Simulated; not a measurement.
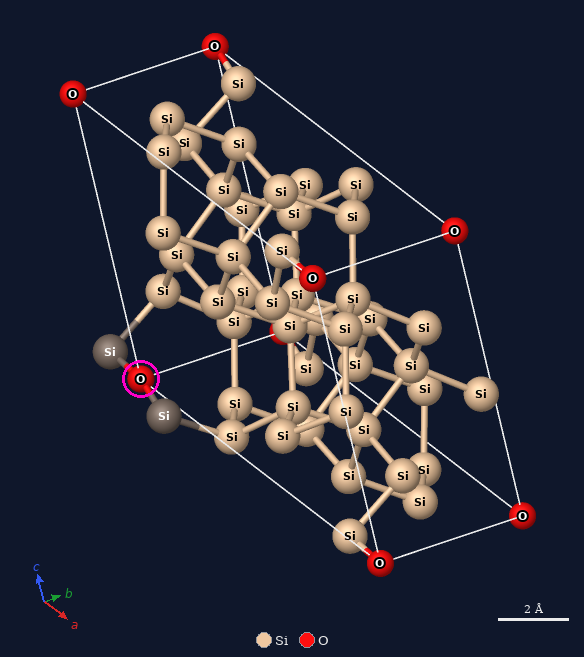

The crystal in a ball-and-stick representation, seen slightly off an axis. The simulation cell is drawn as a box. The neighbours of the ringed atom that lie outside the box are added in fainter colours.

Lattice: a = 9.220 Å, b = 9.220 Å, c = 9.992 Å, α = 116.09°, β = 116.09°, γ = 92.69°.

The composition is Si₃₂O.

**Does the bonding give isolated units, chains, sheets or a framework?**

The bonds build a three-dimensional framework.

**What sits at the ringed site, and what is around it?**

It is the only oxygen atom in the cell, bonded to two Si at about 1.6 Å.

The initial geometry was a structure listed in the Materials Project, repeated into a supercell with a point defect put in. Later steps of the study changed the cell or its atoms. It went into a calculation with the program.

Run time: a run of the PBE path search behind this (33 atoms in its input) took 4.3 min of wall time on 4 threads of Intel Xeon Platinum 8488C (Sapphire Rapids), with a peak memory of 2.9 GiB. The host was shared, and the program was a development build.
